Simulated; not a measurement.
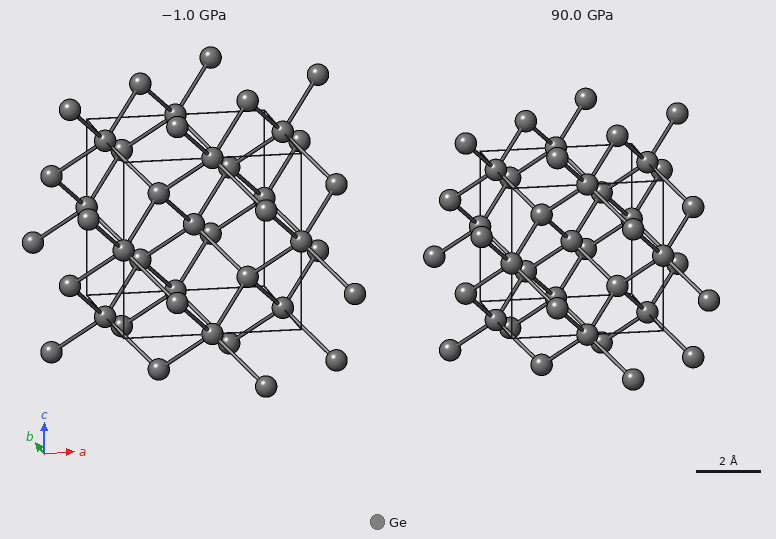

Crystalline Ge (set up in Fd-3m), relaxed (cell and atoms) at several target pressures. The picture shows the first and the last member. Style: ball-and-stick. Shown: the conventional cell (4 times the calculation's cell), slightly off an axis. Lengths and directions refer to the drawn axes.

Computed with an electronic-structure code: DFT PBEsol, scalar-relativistic, plane waves, PAW. Settings: plane-wave cutoff 420 eV; k-point mesh 12 × 12 × 12 at −1.0 to 12.0, 14 × 14 × 14 at 25.0 to 90.0 GPa; occupations gaussian; smearing width 0.1 eV; no spin polarisation; cell and atoms relaxed; force threshold 0.008 eV/Å.

| pressure (GPa) | volume (Å³/atom) | a (Å) |
| --- | --- | --- |
| −1.0 | 23.183 | 5.703 |
| 0.0 | 22.844 | 5.675 |
| 1.0 | 22.544 | 5.650 |
| 4.0 | 21.680 | 5.577 |
| 12.0 | 20.058 | 5.434 |
| 25.0 | ? | ? |
| 50.0 | 16.297 | 5.071 |
| 90.0 | 14.384 | 4.864 |

One row is withheld. What does the calculation give there?

Murnaghan's form V = V₀(1 + B′P/B₀)^(−1/B′), with V₀ = 22.844 Å³ from the row at zero pressure, fits the other rows with B₀ = 71.5 GPa and B′ = 3.82 (largest miss 0.045 Å³). At 25.0 GPa it gives 22.844 × (1 + 3.82 × 25.0/71.5)^(−1/3.82) = 18.295 Å³ per atom. The calculation gives 18.333 Å³/atom (a = 5.274 Å). The estimate is 0.038 Å³/atom too low. From the first member to the last: Ge–Ge 2.469 → 2.106 Å.

The whole series:

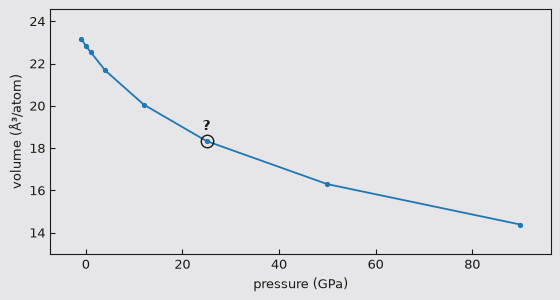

Each member starts from this one structure; whether another phase lies lower wasn't checked.

Run times: 8 of the runs behind this (inputs of 2 atoms) took 6.6 to 20 s of wall time each (median 10 s), on one thread of Arm Neoverse V2 or Intel Xeon Platinum 8375C (Ice Lake). Among them: PBEsol cell relaxation, 6.6 s. Launch command: `dft run input.yaml --threads 1 --pin off --max-ram 2560MiB --backend cpu --events-out ev --progress --plain --runs-dir out`. The hosts were shared with other jobs. The program was a development build.
